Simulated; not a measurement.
System: cubic perovskite-type SrHfO₃, space group Pm-3m, 5 atoms in the cell, relaxed with r2SCAN.

Space group Pm-3m (No. 221). a = 4.118 Å, b = 4.118 Å, c = 4.118 Å, α = 90.00°, β = 90.00°, γ = 90.00°
```json
{"atom": "Sr", "site": "1b", "symmetry": "m-3m", "x": "0.5000", "y": "0.5000", "z": "0.5000"}
{"atom": "Hf", "site": "1a", "symmetry": "m-3m", "x": "0.0000", "y": "0.0000", "z": "0.0000"}
{"atom": "O", "site": "3d", "symmetry": "4/mm.m", "x": "0.0000", "y": "0.5000", "z": "0.0000"}
```

Computed with an electronic-structure code: PBE, built-in PAW set, no spin polarisation, no spin-orbit coupling, 6×6×6 k mesh, 420 eV cutoff, Fermi-Dirac smearing of 0.02 eV.

What will the density of states look like?

There is a gap; over the k points computed it is 3.82 eV (indirect; the smallest direct gap on the k mesh is 4.01 eV). Within the window shown, the tallest peak of the filled states lies 0.9 eV under the valence-band top, at about 6.2 states per eV and cell.

Spin-orbit coupling is left out, which matters for Hf. LDA, GGA and most meta-GGA functionals understate gaps. The cell is at 4 GPa in this functional. SrHfO3 is cubic only at high temperature; at room temperature it is distorted.

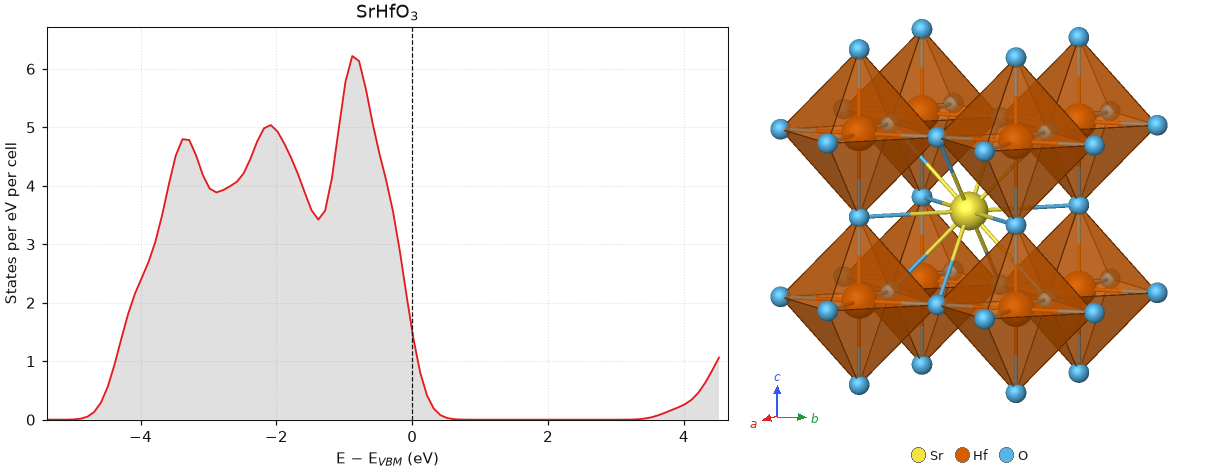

Density of states, beside the structure. Energies are counted from the top of the valence band. The DOS curve is built from the levels of the k mesh with Gaussians 0.55 eV wide, which also blur the band edges; ripples of that width can come from the mesh.

The PBE band structure behind this (5 atoms in its input) took 0.73 s (wall time) on 4 threads of AMD EPYC 9R45 (Zen 5). Command: `dft run input.yaml --threads 4 --pin off --max-ram 6451MiB --backend cpu --events-out ev --progress --plain --runs-dir out`. The host was shared, so the time is rough. The program was a development build.
